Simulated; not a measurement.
GaAs, space group P6_3mc (No. 186), a = 4.029 Å, b = 4.029 Å, c = 6.643 Å, α = 90.00°, β = 90.00°, γ = 120.00°

```json
{"site": "Ga", "Wyckoff": "2b", "x": "0.3333", "y": "0.6667", "z": "0.0000"}
{"site": "As", "Wyckoff": "2b", "x": "0.3333", "y": "0.6667", "z": "0.3740"}
```

Source: the geometry relaxed at a target pressure of 1 GPa with DFT PBE, scalar-relativistic, plane waves, PAW.

Question: Describe the coordination of Ga.

Answer: GaAs4: an essentially ideal tetrahedron (coordination number 4, S = 0.00; next best see-saw, S = 9.7). Bonds: 3 × Ga–As 2.47 Å and 1 × Ga–As 2.48 Å. The next neighbour, not counted, lies at 4.03 Å.

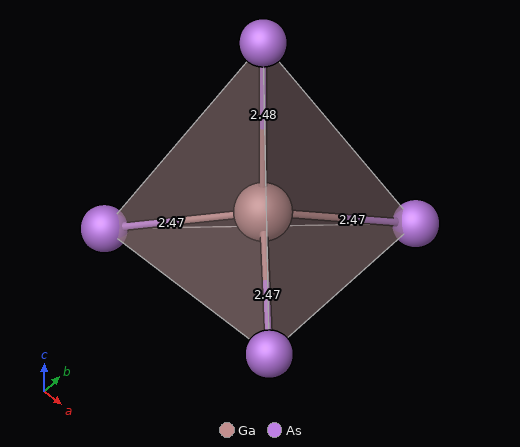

The polyhedron about Ga. Continuous shape measures are computed against ideal polyhedra (0 is ideal; above about 3 the distortion is strong).

The run behind this (4 atoms in its input) took 66 s of wall time on one thread of Arm Neoverse V1, with a peak memory of 0.46 GiB. The host was shared with other jobs. The program was a development build.
